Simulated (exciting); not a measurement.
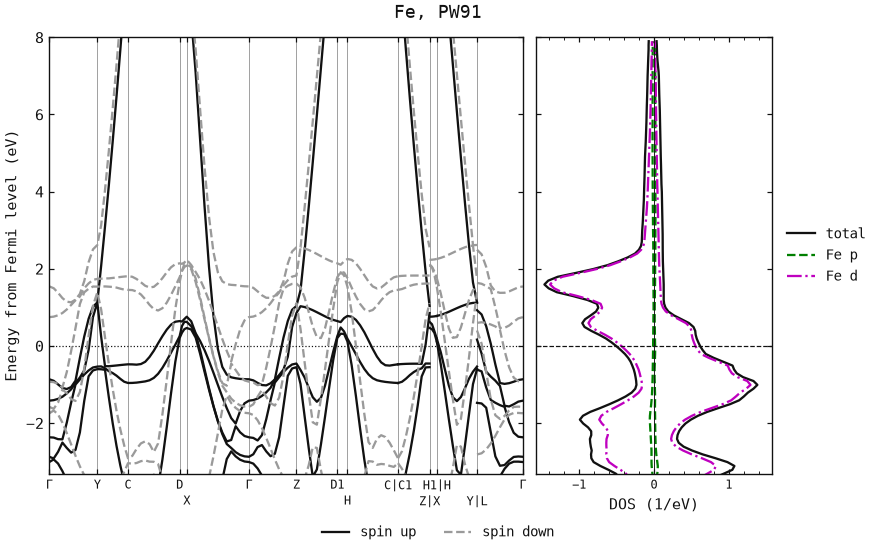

Band structure and density of states. Energies are counted from the Fermi level. The partial curves are projected inside the muffin-tin spheres; the rest of the total lies in parts that aren't drawn and between the spheres. Spin-down states are drawn negative.

Structure: Fe, space group Fmmm, 1 atom in the primitive cell, volume scaled by a factor 0.8; a = 2.56 Å, b = 2.29 Å, c = 2.28 Å, α = 68.26°, β = 56.19°, γ = 55.55°.

Computed with exciting sodium: PW91 with TS dispersion, all-electron LAPW+lo, shipped species files, valence relativity iora*, collinear spin, ferromagnetic start, no spin-orbit coupling, 11×11×11 k mesh, Gaussian smearing of 0.05 eV.

> Is there a gap at the Fermi level?

A metal: 4 spin-up and 3 spin-down bands cross the Fermi level along this path.

> What is the density of states at the Fermi level?

The density of states at the Fermi level is about 1.1 per eV and cell (mean within 0.25 eV).

> Which levels at Γ lie nearest to the Fermi level?

At Γ the nearest levels lie 0.87 eV below and 0.74 eV above the Fermi level.

> How spin-polarised are the states at the Fermi level?

At the Fermi level spin up gives about 0.62 and spin down about 0.51 states per eV, a polarisation (up − down)/(up + down) of about 0.1.

> Is the cell magnetic? Give the net moment.

The two spin channels differ: the cell has a net moment of 1.7 μB, with spin up in the majority.

The run ends ferromagnetic, with 1.68 μB a cell. The k mesh is thin for a metal, so its Fermi level is uncertain by some hundredths of an eV. The k mesh is thin for a density of states, so fine features aren't converged. Bands are joined in order of energy, so crossings between the computed points show as kinks or gaps. In reduced coordinates of the cell that was run, Y is (0.5, 0, 0.5), C is (0.5, 0.246, 0.746), D is (0.074, 0.5, 0.574), X is (0, 0.5, 0.5), Z is (0.5, 0.5, 0), D1 is (0.926, 0.5, 0.426), H is (0.924, 0.424, 0.5), C1 is (0.5, 0.754, 0.254), H1 is (0.076, 0.576, 0.5) and L is (0.5, 0.5, 0.5).

Run time: the exciting run behind this took 5.6 min (wall time) on one thread of Arm Neoverse N1. Command: `OMP_NUM_THREADS=1 exciting_smp`. The host was shared with other jobs.
